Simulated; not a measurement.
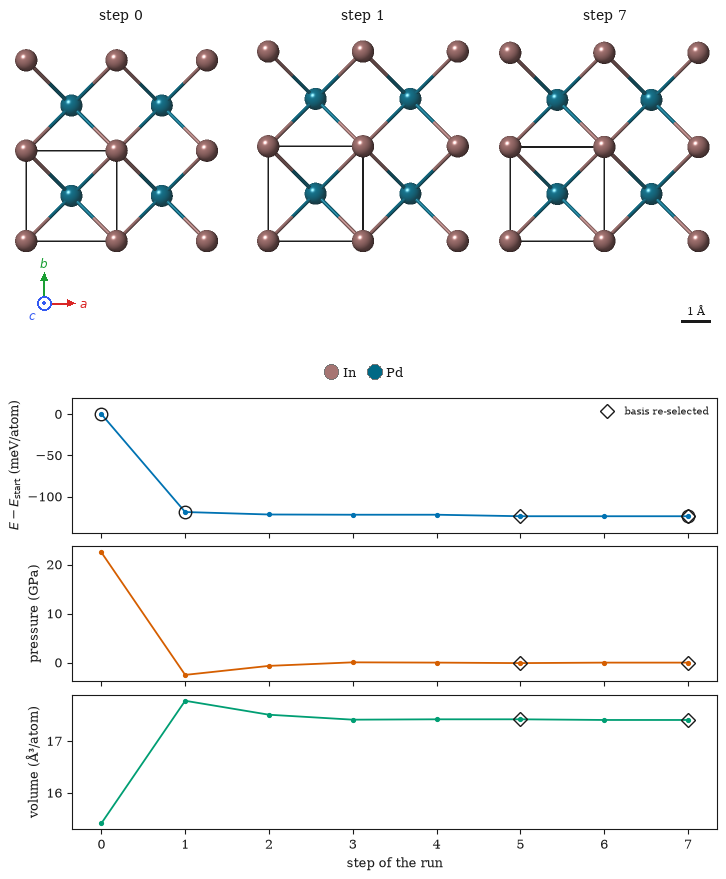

Frames of a relaxation of a crystal of InPd (set up in Pm-3m), marked on the history of the run. The picture is a ball-and-stick view of the cell of the calculation, repeated 2 × 2 × 1 with one cell outlined, seen along the c axis.

The run lets cell and atoms move.

Method: Kohn-Sham DFT of a periodic cell, HSE06, built-in PAW.

Input
```yaml
crystal:
  lattice:
    - [3.135394741, 0.0, 0.0]
    - [0.0, 3.135394741, 0.0]
    - [0.0, 0.0, 3.135394741]
  atoms:
    - { symbol: In, position: [0.0, 0.0, 0.0] }
    - { symbol: Pd, position: [0.5, 0.5, 0.5] }
hamiltonian:
  xc: hse06
  pseudopotentials: { kind: paw }
kpoints:
  mp_grid: { grid: [4, 4, 4] }
scf:
  occupations: { method: gaussian, width: 0.1 }
output:
  forces: true
  stress: true
  eigenvalues: true
relax:
  f_tol: 0.01
  max_steps: 40
  cell: { stress_tol: 0.05 }
```

Launched with:
```bash
dft run input.yaml --threads 2 --pin off --max-ram 5632MiB --backend cpu --events-out ev --progress --plain --runs-dir out
```

Q: Describe the path.

A: After 5 accepted moves (7 points after the start) the energy has fallen by 124 meV per atom. All forces vanish by symmetry, so only the cell relaxes. The pressure goes from 22.49 to 0.00 GPa. The SCF was repeated twice at an unchanged geometry on a basis and grid sized afresh for the cell, which shifted the energy by 1.8 meV per atom at most. The atoms keep their places relative to the cell (all moves are under 0.005 Å). Cell: a = b = c 3.135 → 3.265 Å (+4.1 %). Volume +12.9 %. Near-neighbour distances that change, for instance: In–Pd 2.715 → 2.828 Å. The space group stays Pm-3m (No. 221). The run took 44 s on 2 threads of Arm Neoverse V2, with other jobs on the host, peak memory 0.71 GiB. Energy changes below include the shifts from bases selected anew. From step 0 to 1: volume +15.3 %, energy −119 meV per atom. From step 1 to 7: volume −2.1 %, energy −5.1 meV per atom.

```csv
step,"E − E(0), meV/atom","pressure, GPa","volume, Å³/atom",note
0,0.00,22.49,15.412,
1,-118.70,-2.51,17.777,
2,-121.70,-0.67,17.508,
3,-121.99,0.06,17.412,
4,-121.98,0.00,17.419,
5,-123.80,-0.10,17.419,"same geometry, new basis"
6,-123.82,0.00,17.407,
7,-123.82,0.00,17.407,"same geometry, new basis"
```

Limits of the set-up: the k-point mesh may be coarse for a cell with partly filled bands.
